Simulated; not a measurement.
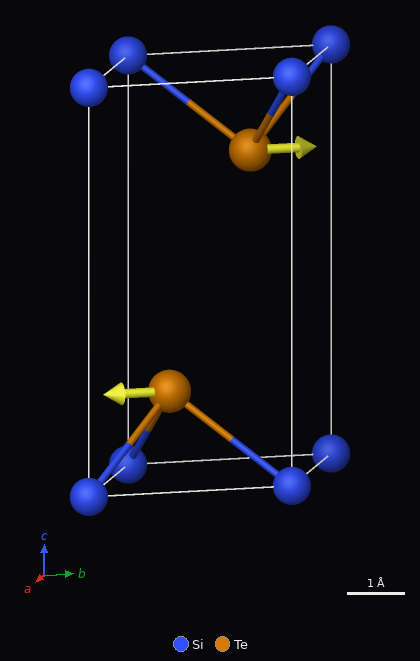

One vibrational mode of a crystal of SiTe2 at the zone centre. The yellow arrows are the displacements of the atoms (eigenvector over the root of the mass), of arbitrary overall length and sign. The picture is a ball-and-stick view of the cell of the calculation, seen slightly off an axis.

The calculation used an electronic-structure code, DFT PBE, scalar-relativistic, plane waves, PAW. Set-up: plane-wave cutoff 420 eV; k-point mesh 12 × 12 × 8; occupations fermi dirac; smearing width 0.15 eV; no spin polarisation.

The frequencies depend somewhat on the k-mesh and the smearing.

Give the symmetry, activity and frequency of this mode.

This is the E_g mode (doubly degenerate; one member of the set is drawn) at 9.9 meV, the lowest optical level, Raman-active by symmetry. The Si atoms stay at rest; atoms of one kind move against one another, with no net shift of their sublattice.

Limits of the set-up: without a dispersion correction the spacing of layers or molecules that only dispersion holds together is unreliable.

A run of the PBE phonon calculation behind this took 10 min of wall time on one thread of Intel Xeon Platinum 8259CL (Skylake/Cascade Lake), with a peak memory of 1.7 GiB. The host was shared with other jobs. The program was a development build.
